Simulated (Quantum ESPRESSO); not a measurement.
## A series of single points on Ir

System: Ir (Fm-3m, 1 atom in the cell).
Method: Kohn-Sham DFT of a periodic cell, PBE, SSSP 1.3 efficiency PBE, no spin polarisation (Quantum ESPRESSO 7.5).

The 7 runs differ only in the geometry, by an even scaling of the cell at fixed fractional positions. The structure derives from an entry of the Crystallography Open Database.

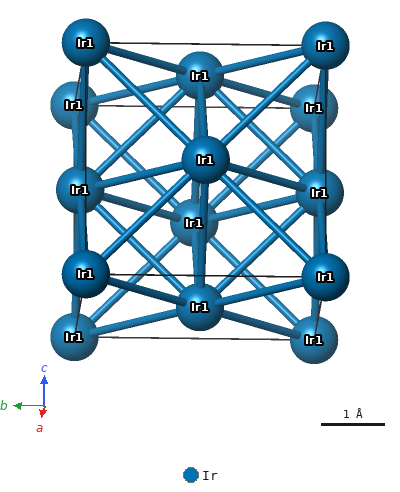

Figure 1. The structure of run 4 (ball-and-stick view of the cell 4 times as large as that of the calculation, set on its symmetry axes, seen at an oblique angle; atoms are numbered from 1 in the order of the input).

## The input of run 4
```
&CONTROL
  calculation = 'scf'
  prefix = 'pwscf'
  outdir = './tmp'
  pseudo_dir = './pseudo'
  tprnfor = .true.
  tstress = .true.
  disk_io = 'low'
/
&SYSTEM
  ibrav = 0
  nat = 1
  ntyp = 1
  ecutwfc = 55
  ecutrho = 440
  nbnd = 13
  occupations = 'smearing'
  smearing = 'fd'
  degauss = 0.00367493
/
&ELECTRONS
  conv_thr = 2d-10
  electron_maxstep = 120
  mixing_beta = 0.5
/
ATOMIC_SPECIES
Ir   192.2170 Ir_pbe_v1.2.uspp.F.UPF
CELL_PARAMETERS angstrom
   0.0000000000    1.9156000000    1.9156000000
   1.9156000000    0.0000000000    1.9156000000
   1.9156000000    1.9156000000    0.0000000000
ATOMIC_POSITIONS crystal
Ir     0.0000000000    0.0000000000    0.0000000000
K_POINTS automatic
12 12 12 0 0 0
```

## File pp_density.in of run 4
```
&INPUTPP
  prefix = 'pwscf'
  outdir = './tmp'
  filplot = 'density.dat'
  plot_num = 0
/
&PLOT
  nfile = 1
  filepp(1) = 'density.dat'
  iflag = 3
  output_format = 6
  fileout = 'density.cube'
/
```

## File pp_potential.in of run 4
```
&INPUTPP
  prefix = 'pwscf'
  outdir = './tmp'
  filplot = 'potential.dat'
  plot_num = 11
/
&PLOT
  nfile = 1
  filepp(1) = 'potential.dat'
  iflag = 3
  output_format = 6
  fileout = 'potential.cube'
/
```

Command:
```bash
OMP_NUM_THREADS=1 pw.x -in pw.in > pw.out
OMP_NUM_THREADS=1 pp.x -in pp_density.in > pp_density.out
OMP_NUM_THREADS=1 pp.x -in pp_potential.in > pp_potential.out
```

Lattice vectors (Å) and fractional positions of run 4:
```
   0.000000    1.915600    1.915600
   1.915600    0.000000    1.915600
   1.915600    1.915600    0.000000
Ir  0.000000  0.000000  0.000000
```

Run 2 has the same physical settings and fractional positions; its lattice vectors (Å) are:
```
   0.000000    1.889710    1.889710
   1.889710    0.000000    1.889710
   1.889710    1.889710    0.000000
```

## Results, with one run withheld

| run | volume per atom (Å³) | free energy per atom, from the lowest run given (meV) | pressure (GPa) |
| --- | --- | --- | --- |
| 1 | 13.215 | 144.77 | 39.38 |
| 2 | 13.496 | ? | ? |
| 3 | 13.778 | 40.47 | 18.89 |
| 4 | 14.059 | 13.21 | 10.32 |
| 5 | 14.340 | 0.38 | 2.70 |
| 6 | 14.621 | 0.00 | −4.07 |
| 7 | 14.902 | 10.93 | −10.07 |

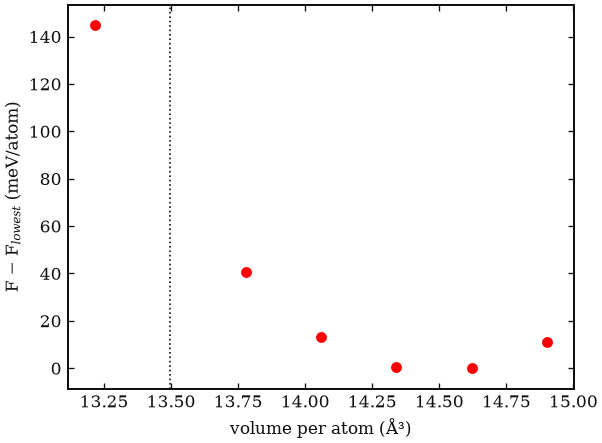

Figure 2. Free energy per atom of the runs given; the dotted line marks run 2.

Estimate the energy of run 2 from the others.

A cubic polynomial in V^(−2/3) (the Birch–Murnaghan form), fitted to the 6 runs given, misses them by at most 0.08 meV per atom. With x = V^(−2/3) − 0.17106 Å⁻², it reads F = 8.4844 + 7071.3 x + 1.2846e+06 x² + 3.6441e+06 x³ (meV per atom). At run 2 it gives 83.70 meV per atom, and the run itself gives 83.56. The slope of the fit gives a pressure −dF/dV of 29.51 GPa there, and the run prints 28.53 GPa. The two needn't agree exactly: the fit is approximate, and the printed stress carries an error of its own. The fit has its minimum at 14.487 Å³ per atom, where V d²F/dV² gives 349 GPa: the bulk modulus at this level, since symmetry fixes the shape and the positions.

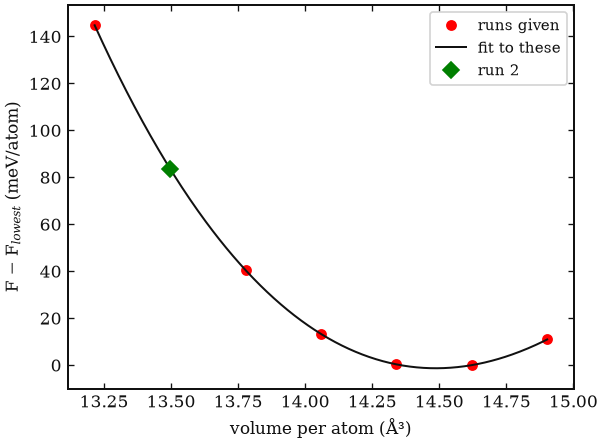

Figure 3. The fit and the withheld run.

## Some lines of the output (run 2)
```
[...]
     unit-cell volume          =      91.0778 (a.u.)^3
     number of k points=    72  Fermi-Dirac smearing, width (Ry)=  0.0037
     total energy              =    -181.68329185 Ry
     total energy              =    -181.77524839 Ry
     total energy              =    -181.77640409 Ry
     total energy              =    -181.77646664 Ry
     total energy              =    -181.77647555 Ry
     total energy              =    -181.77647632 Ry
     total energy              =    -181.77647633 Ry
     the Fermi energy is    26.4772 ev
!    total energy              =    -181.77647633 Ry
     The total energy is F=E-TS. E is the sum of the following terms:
     Computing stress (Cartesian axis) and pressure
          total   stress  (Ry/bohr**3)                   (kbar)     P=      285.32
```

Notes on the run: negative rho. Spin–orbit coupling is left out, which matters for Ir.

Cost: 7 timed runs behind this (PBE single point) needed 12 to 17 s of wall time each (median 13 s), on one thread of Intel Xeon Platinum 8375C (Ice Lake). The hosts were shared with other jobs.
